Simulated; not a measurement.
Given this structure:

```xyz
4
Lattice="-2.9638 0.0088 0.0072 -0.0152 4.9961 0.0181 -1.4782 2.4860 -4.6845" Properties=species:S:1:pos:R:3 pbc="T T T"
Ti    0.0000    0.0000    0.0000
Ti   -1.4492    2.4138   -0.2350
Ti   -2.9993    1.6623   -2.2575
Ti   -1.4907    4.1531   -2.3432
```

Question: Give a crystallographic description of this input.

Answer: The element is titanium. The space group is P1: only translations remain. It is a distorted form of a primitive hexagonal structure, space group P6_3/mmc (No. 194) within 0.60 Å: hexagonal close-packed (Mg type). The cell holds four atoms.

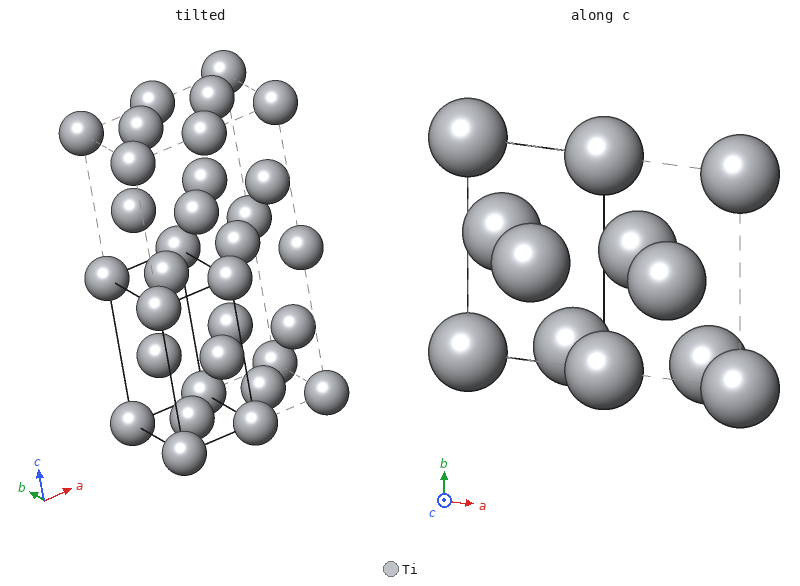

The image is a spheres-only drawing of a crystal, viewed slightly off an axis and along the c axis. A block of 2×1×2 cells is shown, with one unit cell in solid outline.

It goes back to a structure as deposited in the Crystallography Open Database. The cell was then strained or its atoms displaced on purpose. It was set up as input for a calculation with the program.

Cost: the run behind this (4 atoms in its input, 3 SCF iterations) was stopped at its time limit after 2.2 min of wall time on one thread of Arm Neoverse V1, with a peak memory of 1.8 GiB. The host was shared, so the time is rough. The program was a development build.
